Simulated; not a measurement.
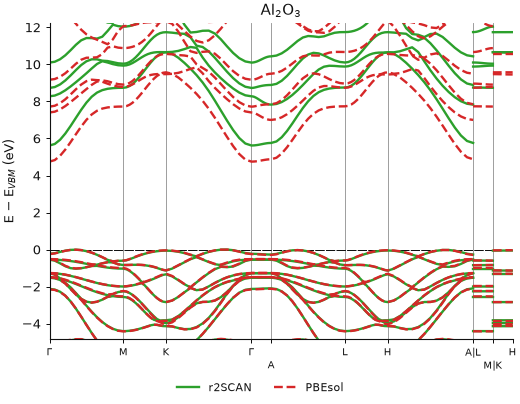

Band structures of Al₂O₃, space group P-6m2, 5 atoms in the cell (a = 2.884 Å, c = 9.337 Å (hexagonal axes)), by two methods on the same cell. Each is counted from its own valence-band top.

Question: What changes from one method to the other?

Answer: r2SCAN gives a gap of 5.62 eV along the path and PBEsol gives a gap of 4.75 eV along the path. Over the top 3 filled bands the two differ by 0.02 eV on average.

Settings. r2SCAN: built-in PAW, no spin polarisation, no spin-orbit coupling, 11×11×3 k mesh, 500 eV cutoff, Fermi-Dirac smearing of 0.05 eV. PBEsol: built-in PAW, no spin polarisation, no spin-orbit coupling, 11×11×3 k mesh, 420 eV cutoff, Fermi-Dirac smearing of 0.05 eV.

The cell is at −5 GPa in r2SCAN and −3 GPa in PBEsol. The PAW data sets were made with another functional. LDA, GGA and most meta-GGA functionals understate gaps. The usual form of Al2O3 is corundum.

Wall time of the runs with 5 atoms in the input: r2SCAN band structure, 13 s on 2 threads of Arm Neoverse V2; PBEsol band structure, 13 s on one thread of Intel Xeon at 2.3 GHz. This isn't a like-for-like benchmark. The hosts were shared with other jobs. The program was a development build.
